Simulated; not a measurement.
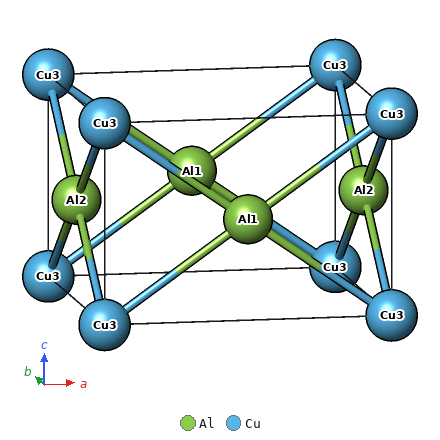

The system is Al₂Cu (P4/mmm, No. 123; 3 atoms in the cell); the picture shows the reference structure. 
- The energy is mapped over the lattice constants a and c of the conventional cell.
- Coordinates scanned: (1) lattice constant a (and b); (2) lattice constant c.
- Nothing is relaxed (symmetry fixes all fractional coordinates).
- The scan uses a 7 × 7 grid.
- All energies are given in meV/atom relative to the lowest grid point.
- Theory: DFT PBE, scalar-relativistic, plane waves, PAW. Settings: cutoff 520 eV, k-mesh 10×10×14 in the order of the run's cell vectors, gaussian smearing 0.15 eV, no spin polarisation.

Its coordinates:

```yaml
crystal:
  lattice:
    - [4.12116, 0.00000, 0.00000]
    - [0.00000, 4.12116, 0.00000]
    - [0.00000, 0.00000, 2.88473]
  atoms:
    - { symbol: Al, position: [0.50000, 0.00000, 0.50000] }
    - { symbol: Al, position: [0.00000, 0.50000, 0.50000] }
    - { symbol: Cu, position: [0.00000, 0.00000, 0.00000] }
```

Range: lattice constant a (and b) from 3.833 to 4.410 Å; lattice constant c from 2.654 to 3.115 Å.

What will the energy surface look like?

Answer. The lowest grid point is at lattice constant a (and b) = 4.121 Å, lattice constant c = 2.885 Å. No other kind of well shows on this grid. The highest grid point, lattice constant a (and b) = 3.833 Å, lattice constant c = 2.654 Å, lies 294 meV/atom above the lowest. Round the minimum the valley is somewhat tilted: raising lattice constant a (and b) shifts the best value of lattice constant c downwards (coupling k₁₂/√(k₁₁k₂₂) about 0.5).

| lattice constant c ↓, lattice constant a (and b) → | 3.833 | 3.929 | 4.025 | 4.121 | 4.217 | 4.314 | 4.410 |
| --- | --- | --- | --- | --- | --- | --- | --- |
| 3.115 | 89 | 46 | 32 | 40 | 69 | 113 | 168 |
| 3.039 | 96 | 42 | 18 | 20 | 43 | 82 | 133 |
| 2.962 | 109 | 44 | 11 | 5 | 22 | 56 | 102 |
| 2.885 | 132 | 55 | 13 | 0 | 10 | 37 | 76 |
| 2.808 | 167 | 79 | 27 | 6 | 7 | 25 | 58 |
| 2.731 | 220 | 119 | 56 | 24 | 14 | 24 | 50 |
| 2.654 | 294 | 179 | 103 | 57 | 38 | 40 | 57 |

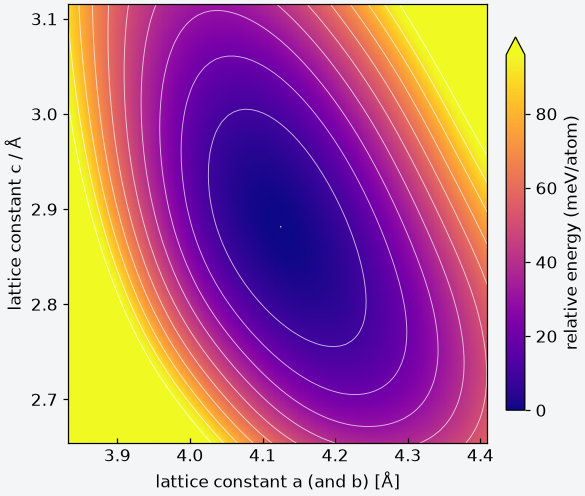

Drawn: a smooth colour map with a few white contour lines, one colour for all values above the top of the scale. Between grid points the surface is interpolated.

The whole map (49 points run) took 9.6 min on 2 threads of Arm Neoverse N1 (shared host).

PAW datasets: the set soft_1.
